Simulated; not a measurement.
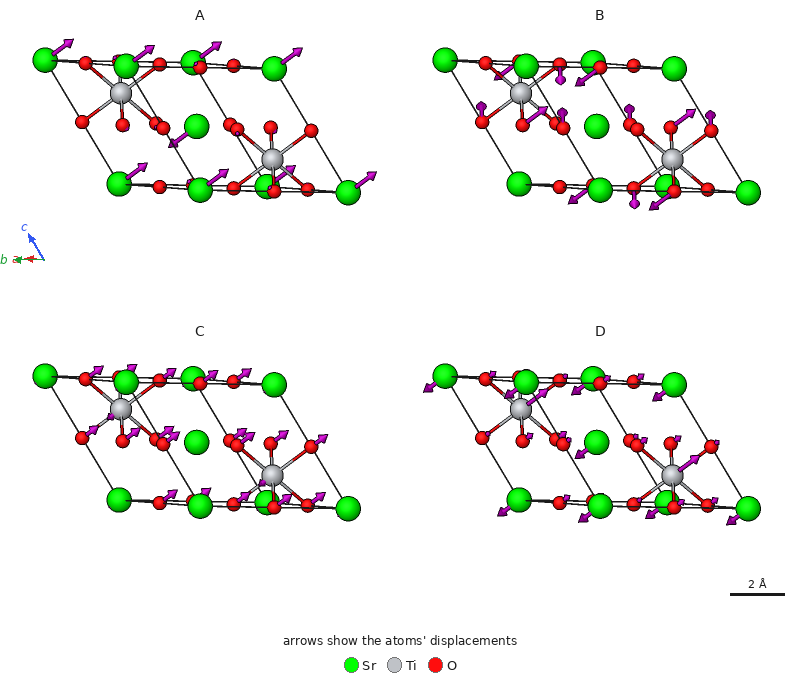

Four modes of crystalline SrTiO₃ at the zone centre of a doubled cell, in no order (one member of each degenerate set). Displacements are drawn as purple arrows; their common scale and sign are arbitrary. Style: ball-and-stick. Shown: the cell of the calculation, from a free direction. Only the shorter bonds are drawn.

The calculation used DFT PBEsol, scalar-relativistic, plane waves, PAW. Set-up: plane-wave cutoff 420 eV; k-point mesh 6 × 6 × 6; occupations gaussian; smearing width 0.05 eV; no spin polarisation.

Frequencies are those without the non-analytic (LO–TO) term.

Q: Rank the modes by frequency, softest first.

A: C (74i cm⁻¹), A (129 cm⁻¹), D (156 cm⁻¹), B (427 cm⁻¹). C, triply degenerate: All motion is along [1 1 −1] of the drawn cell; it stretches short O–Ti bonds (1.95 Å); the kinetic energy is shared as O 70 %, Ti 23 %, Sr 7 %. A, triply degenerate: The Ti atoms stay at rest; atoms of one kind move against one another, with no net shift of any sublattice; the kinetic energy is shared as Sr 99 %, O 1 %. D, triply degenerate: All motion is along [1 1 −1] of the drawn cell; it stretches short O–Ti bonds (1.95 Å); the kinetic energy is shared as Ti 51 %, Sr 45 %, O 4 %. B, triply degenerate: The Ti atoms stay at rest; the Sr atoms hardly move; atoms of one kind move against one another, with no net shift of their sublattice; the kinetic energy is shared as O 99 %, Sr 1 %. Not drawn: 1 imaginary level (83i cm⁻¹), so the structure is unstable.

Run time: the PBEsol phonon run behind this took 42 s of wall time on 2 threads of Arm Neoverse V1, with a peak memory of 0.6 GiB. Command: `dft run input.yaml --threads 2 --pin off --max-ram 5120MiB --backend cpu --events-out ev --progress --plain --runs-dir out`. The host was shared with other jobs. The program was a development build.
